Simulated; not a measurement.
Structure data:

```yaml
crystal:
  lattice:
    - [3.18000, 0.00000, 0.00000]
    - [-1.59000, 2.75396, 0.00000]
    - [0.00000, 0.00000, 5.16600]
  atoms:
    - { symbol: Ga, position: [0.33333, 0.66667, 0.00000] }
    - { symbol: Ga, position: [0.66667, 0.33333, 0.50000] }
    - { symbol: N, position: [0.33921, 0.65062, 0.37500] }
    - { symbol: N, position: [0.67254, 0.31729, 0.87500] }
```

Say what kind of structure these coordinates give.

Answer. Its composition is GaN. Symmetry: P1 (translations only). It is a distorted form of a primitive hexagonal structure, space group P6_3mc (No. 186) within 0.25 Å: wurtzite. It has 4 atoms to the cell (2 Ga, 2 N). The polyhedra are GaN4 tetrahedra; they share corners. Ga is linked to four N in a tetrahedral arrangement at 1.89 to 2.00 Å. Each N is bonded to four Ga in a tetrahedral arrangement at 1.89 to 2.00 Å. The bonds build a three-dimensional framework.

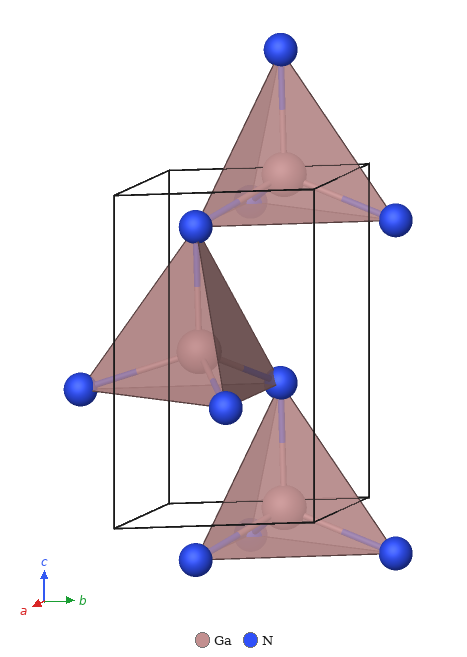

Structure drawing (polyhedral), viewed slightly off an axis. One unit cell is framed, with atoms on its boundary repeated. Some atoms of the next cells are drawn as well.

Provenance: a structure as deposited in the Crystallography Open Database. The cell was then strained or its atoms displaced on purpose. An electronic-structure calculation with the program was run on it.

At this level of theory the run's own cell isn't at rest (compressed, at 8 GPa and force components up to 0.7 eV/Å), so its distances can differ from those at equilibrium, the more so the softer the solid.

Cost: the PBE single point behind this (4 atoms in its input) took 16 s on one thread of Intel Xeon 6975P-C (Granite Rapids), with a peak memory of 0.72 GiB. The command was `dft run input.yaml --threads 1 --pin off --max-ram 2560MiB --backend cpu --events-out ev --progress --plain --runs-dir out`. The host was shared with other jobs. The program was a development build.
